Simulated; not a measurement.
```xyz
10
Lattice="4.3938 0.0000 0.0000 0.0000 4.3938 0.0000 0.0000 0.0000 9.9665" Properties=species:S:1:pos:R:3 pbc="T T T"
Eu    0.0000    0.0000    0.0259
Eu    2.1969    2.1969    5.0091
Ge    0.0000    0.0000    5.8027
Ge    2.1969    2.1969    0.8194
Ge    0.0000    2.1969    2.4659
Ge    2.1969    0.0000    7.4491
Ge    2.1969    0.0000    2.4659
Ge    0.0000    2.1969    7.4491
Ni    0.0000    0.0000    3.4468
Ni    2.1969    2.1969    8.4300
```

Space group I4mm; a structure from a database of computed crystals, not necessarily the ambient phase; no Hubbard U on the f states and no spin–orbit coupling; spin-polarised.

All numbers below come from Kohn-Sham DFT of a periodic cell, revPBE, built-in PAW.

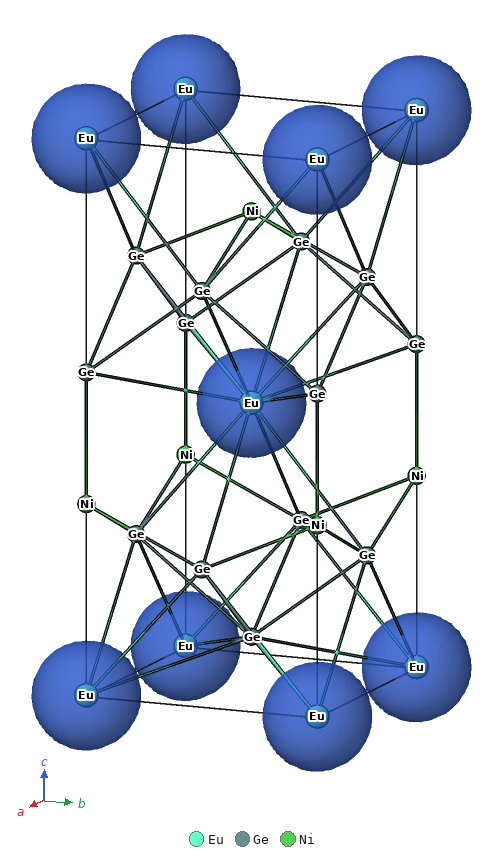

EuNiGe3. Isosurface of the spin density (up minus down) at +0.15 e/Å³ (blue), seen slightly off an axis. Sticks mark near contacts.

In a PAW calculation such maps are meaningful between the atoms, not at the nuclei.

Which atoms carry the moments, and with what signs?

Answer. The spin density sits on Eu: +6.7 μB (×2) in one cell of 10 atoms: parallel moments, as they must be, since the calculation's own cell holds one magnetic site. The cell of the calculation (5 atoms) carries 6.8 μB of net spin moment.

Timing: the revPBE cell relaxation behind this (5 atoms in its input) took 2.6 min of wall time on 2 threads of Intel Xeon 6975P-C (Granite Rapids), with a peak memory of 0.88 GiB. Launch command: `dft run input.yaml --threads 2 --pin off --max-ram 5632MiB --backend cpu --events-out ev --progress --plain --runs-dir out`. The host was shared with other jobs. The program was a development build.
